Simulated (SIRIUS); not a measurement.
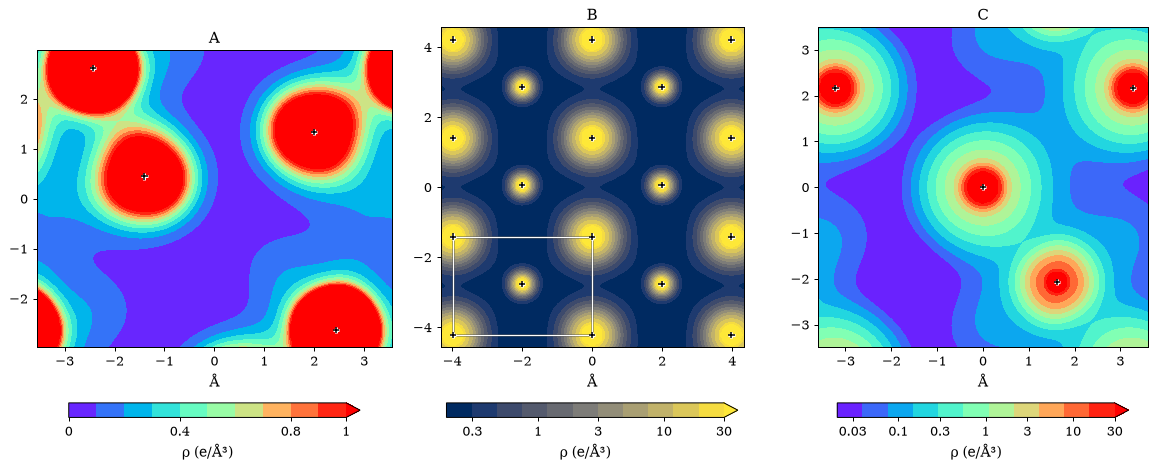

The total electron density of 3 systems, each on a plane through atoms (crosses mark nuclei in the plane).

Computed with Kohn-Sham DFT of a periodic cell, PBE, all-electron FP-LAPW (SIRIUS 7.12.0).

System 1: BePd, the (100) plane of the standardised cell. Space group P1.

```cif
data_structure
_symmetry_space_group_name_H-M 'P 1'
_symmetry_Int_Tables_number 1
_cell_length_a 3.9782
_cell_length_b 3.9782
_cell_length_c 2.8130
_cell_angle_alpha 90.000
_cell_angle_beta 90.000
_cell_angle_gamma 90.000
_cell_volume 44.52
loop_
_atom_site_label
_atom_site_type_symbol
_atom_site_fract_x
_atom_site_fract_y
_atom_site_fract_z
_atom_site_occupancy
Pd1 Pd 0.50375 0.00000 0.50001 1
Pd2 Pd 0.00375 0.50000 0.50001 1
Be1 Be 0.51167 0.49866 0.01963 1
Be2 Be 0.01167 0.99866 0.01963 1
```

System 2: MoS2, the (11̄0) plane of the conventional cell. Space group P1; not relaxed (largest force 1.2 eV/Å).

```yaml
crystal:
  lattice:
    - [-1.58000, -2.73664, 0.00000]
    - [1.58000, -2.73664, 0.00000]
    - [0.00000, -1.82443, 6.15000]
  atoms:
    - { symbol: Mo, position: [0.99891, 0.00535, 0.99803] }
    - { symbol: S, position: [0.60618, 0.56824, 0.25916] }
    - { symbol: S, position: [0.75800, 0.75606, 0.74625] }
```

System 3: TiBr2, the (110) plane of the conventional cell. Space group P1; not relaxed (largest force 0.4 eV/Å).

```
Br Ti
1.0
     1.81450   -3.14281    0.00000
     1.81450    3.14281    0.00000
     0.00000    0.00000    6.49200
Br Ti
2 1
Direct
  0.34333 0.68035 0.74900
  0.67967 0.32742 0.25329
  0.00744 0.00309 0.99782
```

Which map belongs to which system?

Answer. Panel A is system 2, MoS2: the plane holds Mo and S. Panel B is system 1, BePd: the plane holds Pd and Be. Be–Pd (2.40 Å): the density is about 0.39 e/Å³ at the midpoint, with its minimum of 0.26 e/Å³ about 0.8 Å from Be. Panel C is system 3, TiBr2: the plane holds Br and Ti. Ti–Br (2.63 Å): ρ at the midpoint is about 0.34 e/Å³, with its minimum of 0.28 e/Å³ about 1.1 Å from Ti.

Time and hardware: 3 timed runs behind this (PBE single point; inputs of 2 to 3 atoms) took 2.1 to 22 min of wall time each, on one thread of Arm Neoverse V1 or Arm Neoverse V2. The hosts were shared, so the times are rough.
